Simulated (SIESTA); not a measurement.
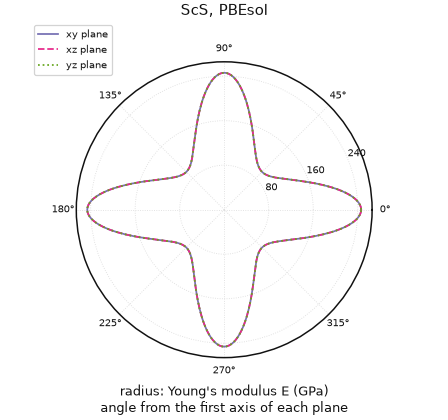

The plot gives the computed Young's modulus as a function of direction in the xy, xz and yz planes for ScS, space group Fm-3m (No. 225).

The given structure:
```
CELL_PARAMETERS angstrom
0.00000 2.58300 2.58300
2.58300 0.00000 2.58300
2.58300 2.58300 0.00000
ATOMIC_POSITIONS crystal
Sc 0.50000 0.50000 0.50000
S 0.00000 0.00000 0.00000
```

Calculation (SIESTA 5.4.2): DFT in numerical atomic orbitals with pseudopotentials, no spin polarisation; elastic constants in Voigt order on the axes of the given cell. Level: PBEsol.

```json
{"setting": "k mesh", "value": "7×7×7"}
{"setting": "occupations", "value": "Fermi–Dirac"}
{"setting": "smearing width", "value": "0.05 eV"}
{"setting": "potentials", "value": "SPMS 1.0 NC or PseudoDojo by element"}
{"setting": "program settings", "value": "basis TZP, mesh cutoff 800 Ry"}
```

### How anisotropic is Young's modulus?

Over all directions E runs from 80 to 246 GPa, a ratio of 3.1, a strong anisotropy.

### What is E along the Cartesian axes and along their diagonal?

E is 246 GPa along x, y and z alike, and 80 GPa along the body diagonal x + y + z.

Limits of the calculation: short basis over semicore shells.

Timing: the PBEsol elastic-constant run behind this (2 atoms in its input) took 5.8 min (wall time) on one thread of Arm Neoverse V2. The host was shared with other jobs.
